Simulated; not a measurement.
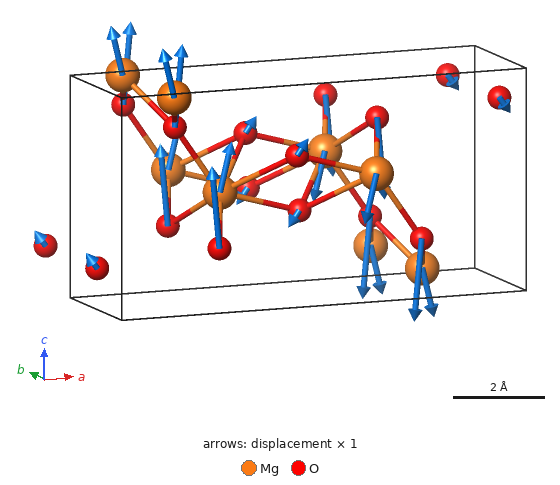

This is a relaxation of a crystal of MgO2 (a generated structure, set up in Pnma) (coarse preliminary run). The starting structure is drawn; blue arrows show the displacements (the part carried along by the change of the cell is left out), at their true length.

Style: ball-and-stick. Shown: the cell of the calculation, repeated 1 × 2 × 1 with one cell outlined, slightly off an axis.

Case: Al → Mg on all its sites, cell and atoms relaxed.

The calculation used DFT PBEsol, scalar-relativistic, plane waves, PAW.

Input file:
```yaml
crystal:
  lattice:
    - [9.7094539813, 0.0, 0.0]
    - [0.0, 3.0223505727, 0.0]
    - [0.0, 0.0, 5.0209492658]
  atoms:
    - { symbol: Mg, position: [0.1615682744, 0.25, 0.9539249096] }
    - { symbol: Mg, position: [0.8384317256, 0.75, 0.0460750904] }
    - { symbol: Mg, position: [0.3384317256, 0.75, 0.4539249096] }
    - { symbol: Mg, position: [0.6615682744, 0.25, 0.5460750904] }
    - { symbol: O, position: [0.7732385145, 0.25, 0.2384836807], spin: 0.7 }
    - { symbol: O, position: [0.2267614855, 0.75, 0.7615163193], spin: 0.7 }
    - { symbol: O, position: [0.7267614855, 0.75, 0.7384836807], spin: 0.7 }
    - { symbol: O, position: [0.2732385145, 0.25, 0.2615163193], spin: 0.7 }
    - { symbol: O, position: [0.9651677116, 0.25, 0.8468077922], spin: 1.21 }
    - { symbol: O, position: [0.0348322884, 0.75, 0.1531922078], spin: 1.21 }
    - { symbol: O, position: [0.5348322884, 0.75, 0.3468077922], spin: 1.21 }
    - { symbol: O, position: [0.4651677116, 0.25, 0.6531922078], spin: 1.21 }
basis:
  ecutwfc: 420
kpoints:
  mp_grid: { grid: [2, 6, 4] }
hamiltonian:
  xc: pbesol
scf:
  occupations: { method: gaussian, width: 0.1 }
output:
  forces: true
  stress: true
  eigenvalues: true
  populations: true
magnetization:
  spin_polarized: true
relax:
  adjacent_minimum: "off"
  f_tol: 0.05
  max_steps: 60
  cell: { stress_tol: 0.5 }
```

Launched with:
```bash
dft run input.yaml --threads 2 --pin off --max-ram 5120MiB --backend cpu --events-out ev --progress --plain --runs-dir out
```

Question: Which element moves most?

Answer: Oxygen: up to 1.88 Å, against 1.17 Å for magnesium.

Question: What did the optimiser do to the structure, and how much energy did it gain?

Answer: The largest moves relative to the cell, 1.88 Å, are those of O5, O6, O7 and O8. O7 goes along −c. Largest moves by element: O 1.88 Å, Mg 1.17 Å. The drawn cell changes as follows: a 9.709 → 7.729 Å (−20.4 %), b 3.022 → 3.812 Å (+26.1 %), c 5.021 → 3.819 Å (−23.9 %); the volume changes by −23.7 %. Some distances before and after: Mg1–O9 4.872 → 2.138 Å, Mg1–O8 3.642 → 2.138 Å, Mg1–O8 (another image) 1.887 → 2.140 Å, Mg1–O6 1.902 → 2.137 Å. New near contacts form, among them: Mg1–O8 (3.64 → 2.14 Å), Mg1–O9 (4.87 → 2.14 Å), Mg2–O10 (4.87 → 2.14 Å), Mg2–O7 (3.64 → 2.14 Å). Bond angles that change, for instance: O6–Mg3–O11 140.8° → 180.0°, O12–Mg3–O12 87.2° → 126.2°, Mg1–O10–Mg1 87.2° → 126.2°. The space group (tolerance 0.01 Å) goes from Pnma (No. 62) to I4/mmm (No. 139). Over 28 accepted moves (32 points after the start) the energy falls by 493 meV per atom. Largest force component: 0.61 eV/Å at the start, 0.0065 eV/Å at the end. The pressure goes from 10.57 to 0.11 GPa. The SCF was repeated 4 times at an unchanged geometry on a basis and grid sized afresh for the cell, which shifted the energy by 9.7 meV per atom at most. The program noted that the starting moments weren't kept. The run took 9.1 min on 2 threads of Arm Neoverse V1 (shared host), peak memory 0.62 GiB.
